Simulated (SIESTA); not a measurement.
# Energy of BiTe along an even scaling of the cell

System: BiTe (2 atoms in the cell).
Method: Kohn-Sham DFT of a periodic cell, PBEsol, PseudoDojo 0.4 standard, converted to PSML, no spin polarisation (SIESTA 5.4.2).

The 7 runs differ only in the geometry, by an even scaling of the cell at fixed fractional positions. The structure derives from a Materials Project entry.

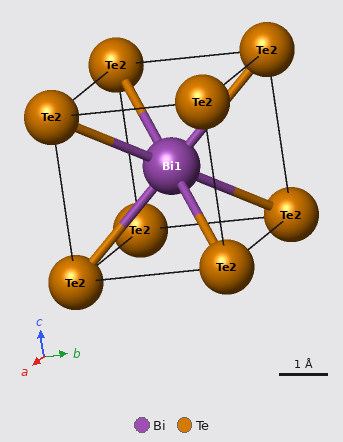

Figure 1. The structure of run 4 (ball-and-stick view of the cell of the calculation, seen slightly off an axis; atoms are numbered from 1 in the order of the input). An atom can appear more than once, as a periodic image.

**Input of run 4**
```
SystemName                      BiTe
SystemLabel                     BiTe
NumberOfSpecies                 2
NumberOfAtoms                   2
%block ChemicalSpeciesLabel
  1  83 Bi
  2  52 Te
%endblock ChemicalSpeciesLabel

LatticeConstant                 1.0 Ang
%block LatticeVectors
     2.4227077728     1.3987509848     3.3172919545
    -2.4227077728     1.3987509848     3.3172919545
     0.0000000000    -2.7975019696     3.3172919545
%endblock LatticeVectors
AtomicCoordinatesFormat         Fractional
%block AtomicCoordinatesAndAtomicSpecies
     0.5000000000     0.5000000000     0.5000000000  1  Bi
     0.0000000000     0.0000000000     0.0000000000  2  Te
%endblock AtomicCoordinatesAndAtomicSpecies

%block kgrid.MonkhorstPack
    7   0   0  0.0
    0   7   0  0.0
    0   0   7  0.0
%endblock kgrid.MonkhorstPack
XC.Functional                   GGA
XC.Authors                      PBEsol
PAO.BasisSize                   DZP
PAO.EnergyShift                 0.003 Ry
Mesh.Cutoff                     500 Ry
OccupationFunction              FD
ElectronicTemperature           0.05 eV
MaxSCFIterations                120
SCF.MustConverge                false
SCF.Mixer.Method                Pulay
SCF.Mixer.Weight                0.25
SCF.Mixer.History               8
SCF.DM.Tolerance                5.0e-05
SCF.H.Tolerance                 1.0e-03 eV
WriteForces                     true
Charge.Mulliken                 end
%block PAO.Basis
  Bi 4
  n=6 0 2
    5.772 0.000
  n=6 1 2
    8.065 0.000
  n=5 2 2
    3.889 0.000
  n=6 2 1
    8.065
  Te 4
  n=5 0 2
    5.613 0.000
  n=5 1 2
    7.253 0.000
  n=4 2 2
    3.260 0.000
  n=5 2 1
    7.253
%endblock PAO.Basis
```

Command:
```bash
siesta < BiTe.fdf > BiTe.out 2>&1
```

Run 3 differs from it as follows:
```diff
-     2.4227077728     1.3987509848     3.3172919545
-    -2.4227077728     1.3987509848     3.3172919545
-     0.0000000000    -2.7975019696     3.3172919545
+     2.4064474992     1.3893631114     3.2950275793
+    -2.4064474992     1.3893631114     3.2950275793
+     0.0000000000    -2.7787262229     3.2950275793
```

**Results, with one run withheld**

```tsv
run	volume per atom (Å³)	free energy per atom, from the lowest run given (meV)	pressure (GPa)
1	31.701	5.22	1.87
2	32.376	0.00	0.64
3	33.050	?	?
4	33.725	3.92	−1.45
5	34.399	11.93	−2.34
6	35.074	23.62	−3.17
7	35.748	38.42	−3.84
```

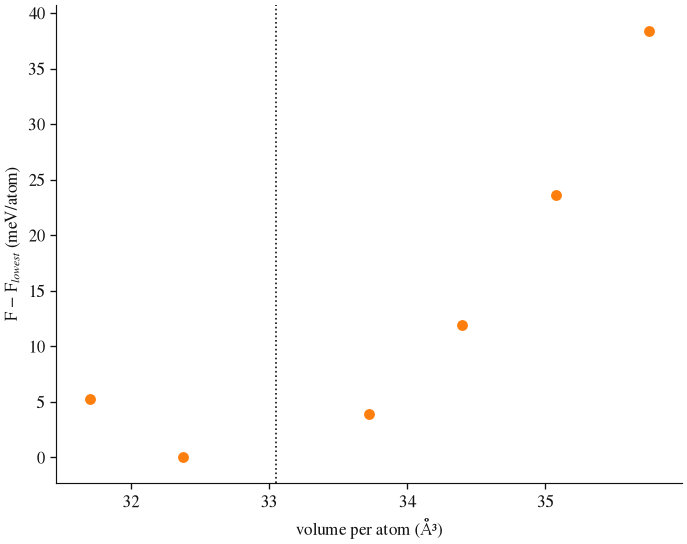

Figure 2. Free energy per atom of the runs given; the dotted line marks run 3.

Estimate the energy of run 3 from the others.

A cubic polynomial in V^(−2/3) (the Birch–Murnaghan form), fitted to the 6 runs given, misses them by at most 0.04 meV per atom. With x = V^(−2/3) − 0.09568 Å⁻², it reads F = 4.4821 − 5148 x + 1.2729e+06 x² + 1.9874e+06 x³ (meV per atom). At run 3 it gives −0.26 meV per atom, and the run itself gives −0.22. The slope of the fit gives a pressure −dF/dV of −0.48 GPa there, and the run prints −0.49 GPa. The fit has its minimum at 32.750 Å³ per atom, where V d²F/dV² gives 53.3 GPa. Cell shape and fractional positions are held, so this is the stiffness under even scaling; the relaxed bulk modulus wasn't computed.

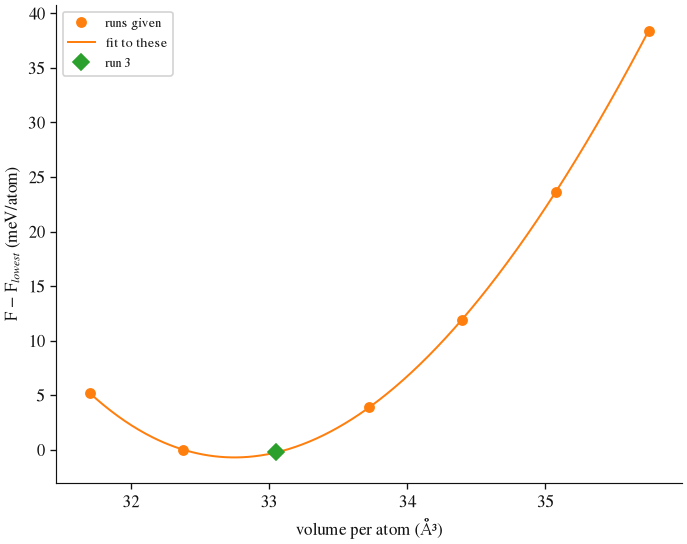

Figure 3. The fit and the withheld run.

**Some lines of the output (run 3)**
```
[...]
outcell: Cell volume (Ang**3)        :     66.1002
stepf: Fermi-Dirac step function
siesta: Etot    =     -5077.152302
siesta: FreeEng =     -5077.163399
        iscf     Eharris(eV)        E_KS(eV)     FreeEng(eV)     dDmax    Ef(eV) dHmax(eV)
siesta: E_KS(eV) =            -5077.2426
siesta: E_KS - E_eggbox =     -5077.2426
siesta: Etot    =     -5077.242632
siesta: FreeEng =     -5077.255176
siesta:         Fermi =      -3.822380
siesta: Cell volume =         66.100152 Ang**3
    Orbital volume contribution        =           2.086125 eV
```

Notes: Points of doubt noted for this run: mulliken charges of long orbitals. Spin–orbit coupling is left out, which matters for Bi. With a small basis of atomic orbitals these values can differ much from converged plane-wave results.

Run times: 7 timed runs behind this (PBEsol single point; inputs of 2 atoms) took 26 to 29 s of wall time each (median 27 s), on one thread of Arm Neoverse V1. The hosts were shared with other jobs, which can slow a run.
